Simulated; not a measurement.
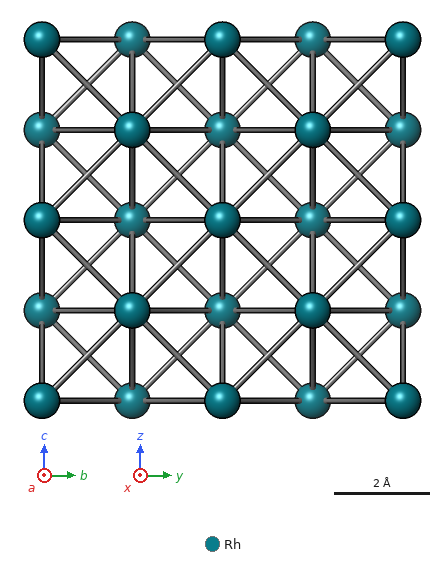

A scan of a crystal of Rh (Fm-3m): the cell is strained equally along x and y and separately along z, with the atoms kept at their fractional coordinates. x, y and z are the Cartesian axes of the input. The picture shows the reference cell. A ball-and-stick model of the conventional cell (4 times the calculation's cell), repeated 2 × 2 × 2 with one cell outlined, seen along the a axis. Lengths and directions refer to the drawn axes.

Theory: DFT PBE, scalar-relativistic, plane waves, PAW. Settings: plane-wave cutoff 420 eV; k-point mesh 22 × 22 × 22; occupations gaussian; smearing width 0.15 eV; no spin polarisation. Energies (free energies at the smearing named) are counted from the cell as listed in its source, which wasn't relaxed.

Input
```yaml
crystal:
  lattice:
    - [0.0, 1.90155, 1.90155]
    - [1.90155, 0.0, 1.90155]
    - [1.90155, 1.90155, 0.0]
  atoms:
    - { symbol: Rh, position: [0.0, 0.0, 0.0] }
basis:
  ecutwfc: 420
kpoints:
  mp_grid: { grid: [22, 22, 22] }
hamiltonian:
  xc: pbe
scf:
  occupations: { method: gaussian, width: 0.15 }
output:
  forces: true
  stress: true
  eigenvalues: true
  write_density: true
  write_potential: true
  elf: true
  volumetric_format: npy
```

Launched with:
```bash
dft run input.yaml --threads 1 --pin off --max-ram 2560MiB --backend cpu --events-out ev --progress --plain --runs-dir out
```

What energies does the calculation give on a grid with rows −0.030, −0.015, 0.000, 0.015, 0.030 and columns −0.030, −0.015, 0.000, 0.015, 0.030 (strain along x and y; strain along z)?

Rows: strain along x and y; columns: strain along z; values in meV/atom.

|  | −0.030 | −0.015 | 0.000 | 0.015 | 0.030 |
| --- | --- | --- | --- | --- | --- |
| −0.030 | 156.2 | 115.3 | 85.5 | 65.9 | 55.5 |
| −0.015 | 79.4 | 48.6 | 28.2 | 17.2 | 14.7 |
| 0.000 | 33.5 | 12.0 | 0.0 | −3.3 | 1.3 |
| 0.015 | 14.4 | 1.3 | −3.1 | 0.6 | 11.6 |
| 0.030 | 18.2 | 12.8 | 15.4 | 25.4 | 42.0 |

In pairs of (strain along x and y; strain along z): the lowest computed point lies at (0.000, 0.015) (−3.3 meV/atom), the highest at (−0.030, −0.030) (156.2 meV/atom). The valley is tilted: raising the in-plane strain is made harder by raising the strain along z (cross term 0.53 of the geometric mean of the two curvatures). Over the ranges scanned the energy rises more along the first axis, the in-plane strain. The pressure runs from −14.5 GPa at (0.030, 0.030) to 38.7 GPa at (−0.030, −0.030).

As a map, interpolated between the computed points (dots):

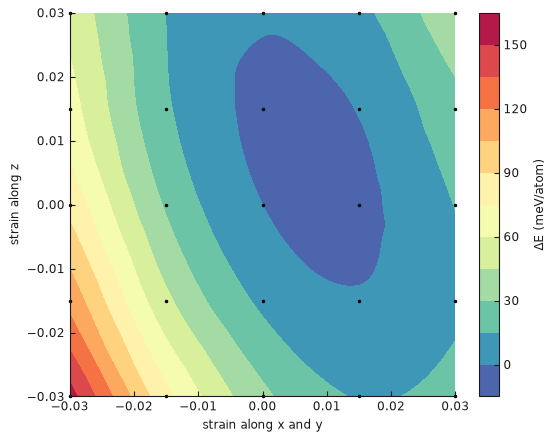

Run times: 25 of the runs behind this (PBE single point) needed 5.2 to 28 s of wall time each (median 18 s), on one thread of Arm Neoverse V1 or Intel Xeon at 2.5 GHz (Skylake/Cascade Lake). The hosts were shared, and the program was a development build.
